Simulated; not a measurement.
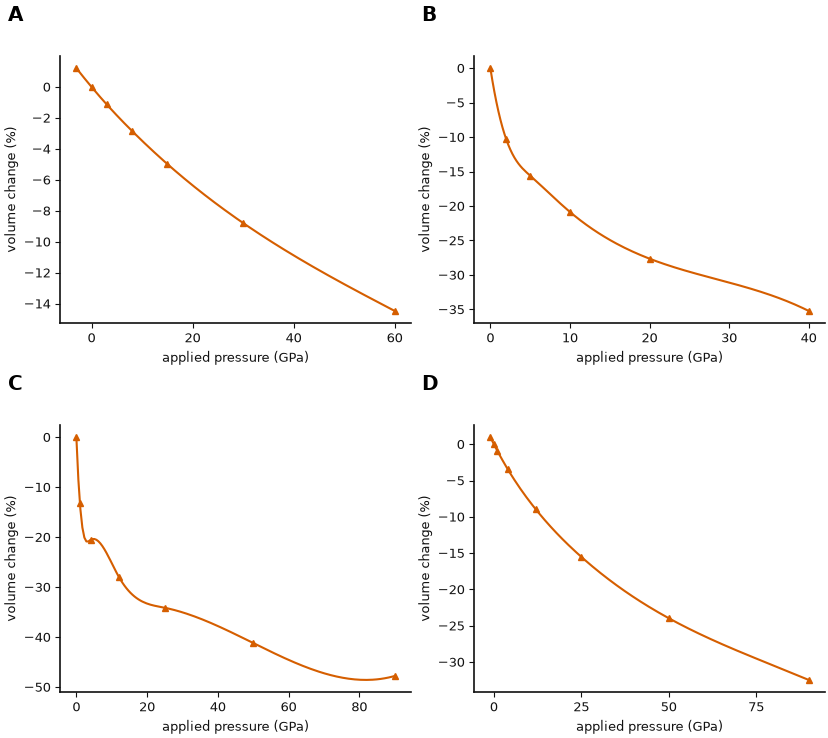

Each panel shows the volume change against applied pressure for one of these solids: MoS₂, R3m (No. 160), 21.8 Å³/atom; Rh, Fm-3m (No. 225), 14.0 Å³/atom; Te₂Mo, P6_3/mmc (No. 194), 28.0 Å³/atom; TiAl₃, I4/mmm (No. 139), 15.9 Å³/atom.

How it was computed, with an electronic-structure code: volume, enthalpy and cell of a crystal along a series of hydrostatic pressures at zero temperature, keeping its symmetry; changes are against the given cell; the k mesh follows the cell and the gap; plane waves with PAW datasets, Γ-centred k mesh; energies extrapolated to zero smearing. Level: PBE, no spin polarisation.

### Match the panels to the solids.

A is Rh (volume change from −14.47 % to 1.21 %); B is Te₂Mo (volume change from −35.22 % to 0.00 %); C is MoS₂ (volume change from −47.79 % to 0.00 %); D is TiAl₃ (volume change from −32.47 % to 0.97 %).

For MoS₂, limits of the calculation: a crossing between the sampled k points may be missed; far from the equilibrium volume; weakly bound, no dispersion correction.

For Te₂Mo, limits of the calculation: a crossing between the sampled k points may be missed; narrow smearing for a metal; weakly bound, no dispersion correction.

For TiAl₃, limits of the calculation: far from the equilibrium volume.

Run times: 28 timed runs behind this took 5.6 s to 5.5 min of wall time each (median 81 s), on one thread of various Arm Neoverse and Intel Xeon processors. Launch command: `dft run input.yaml --threads 1 --pin off --max-ram 2560MiB --backend cpu --events-out ev --progress --plain --runs-dir out`. The hosts were shared, and the program was a development build.
